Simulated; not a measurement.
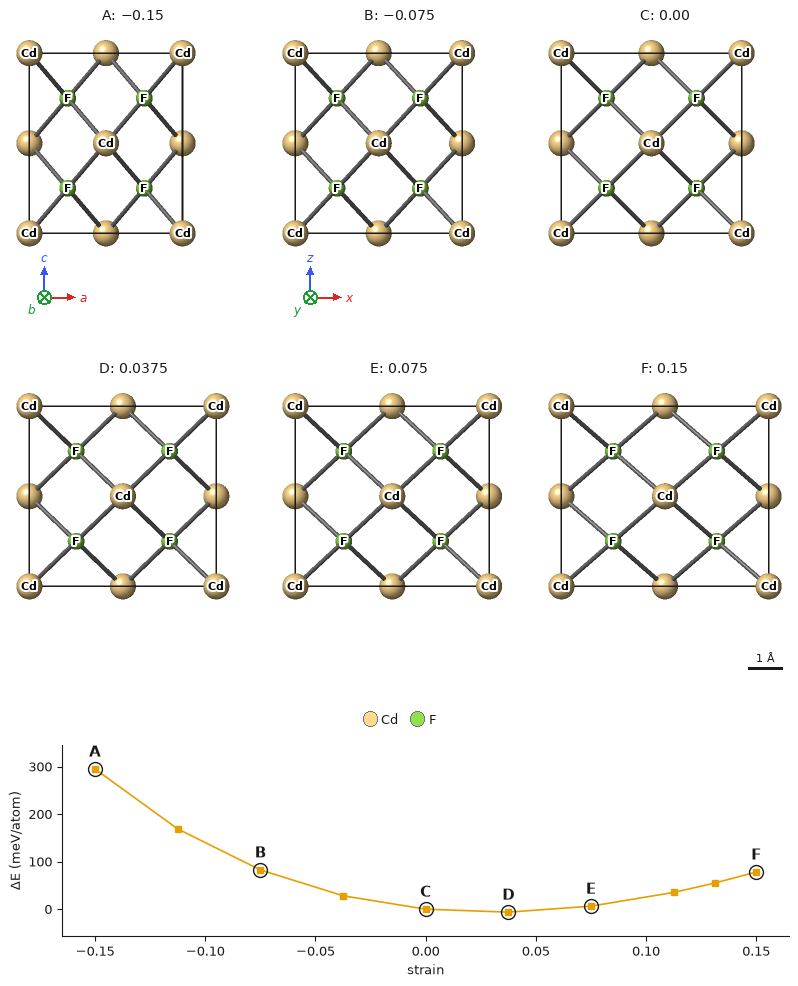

Energy scan for crystalline CdF2 (Fm-3m), in which the cell is strained along x alone, with the atoms kept at their fractional coordinates. x, y and z are the Cartesian axes of the input. The lettered frames are marked on the plot. Style: ball-and-stick. Shown: the conventional cell (4 times the calculation's cell), along the b axis. Lengths and directions refer to the drawn axes.

The calculation used DFT PBE, scalar-relativistic, plane waves, PAW. (plane-wave cutoff 420 eV; k-point mesh 8 × 8 × 8; occupations gaussian; smearing width 0.05 eV; no spin polarisation). Energies (free energies at the smearing named) are counted from the cell as listed in its source, which wasn't relaxed.

> Read off the main features of the energy profile.

The lowest computed point lies at the strain 0.0375 (−6 meV/atom). At the ends of the scan the energy is 295 meV/atom (−0.15) and 78 meV/atom (0.15). The unrelaxed reference is under a pressure of 5.5 GPa, which tilts the curve. The distortion takes the space group from Fm-3m to I4/mmm. At the strain −0.15 the cell of the drawing goes a 5.388 → 4.580 Å.

Time and hardware: 10 of the runs behind this (PBE single point; inputs of 3 atoms) needed 1.8 to 2.6 s of wall time each (median 2.3 s), on one thread of Arm Neoverse V1. Launch command: `dft run input.yaml --threads 1 --pin off --max-ram 2560MiB --backend cpu --events-out ev --progress --plain --runs-dir out`. The hosts were shared, so the times are rough. The program was a development build.
